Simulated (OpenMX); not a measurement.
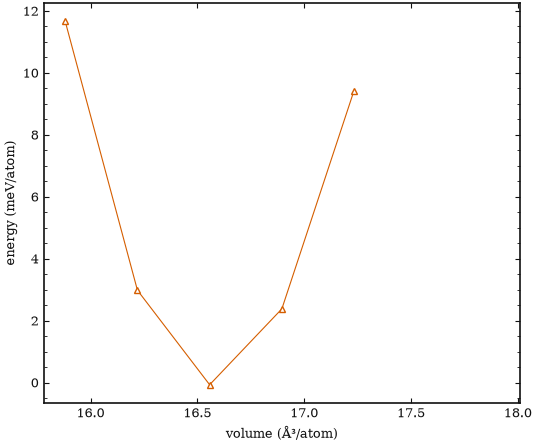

The plot gives the computed energy against volume for NdN, space group Fm-3m (No. 225).

Structure:
```yaml
crystal:
  lattice:
    - [0.00000, 2.56600, 2.56600]
    - [2.56600, 0.00000, 2.56600]
    - [2.56600, 2.56600, 0.00000]
  atoms:
    - { symbol: Nd, position: [0.50000, 0.50000, 0.50000] }
    - { symbol: N, position: [0.00000, 0.00000, 0.00000] }
```

Computed with OpenMX 3.8.5: DFT in numerical atomic orbitals with pseudopotentials, collinear spins; energies at scaled volumes of the given cell, shape and fractions fixed, counted from the fit's minimum, third-order Birch-Murnaghan fit. Level: PBE, collinear spin.

- k mesh: 9×9×9
- occupations: Fermi–Dirac
- smearing width: 0.05 eV
- potentials: OpenMX 2013 PBE set
- program settings: basis standard, basis files Nd Nd8.0-s3p2d2f1, basis files N N6.0-s2p2d1, grid cutoff 5442.28 eV, grid points 36-36-36

The points at volume 17.57 Å³/atom and 17.91 Å³/atom are left out of the plot. What values does the calculation give there?

| volume (Å³/atom) | energy (meV/atom) |
| --- | --- |
| 17.57 | 20.74 |
| 17.91 | 35.71 |

Keep in mind: may lie on a higher state.

Run times: 6 of the runs behind this (PBE single point; inputs of 2 atoms) took 5.1 to 7.9 min of wall time each (median 6.4 min), on one thread of Arm Neoverse V1. Launch command: `openmx NdN.dat -nt 1 > NdN.std`. The hosts were shared, so the times are rough.
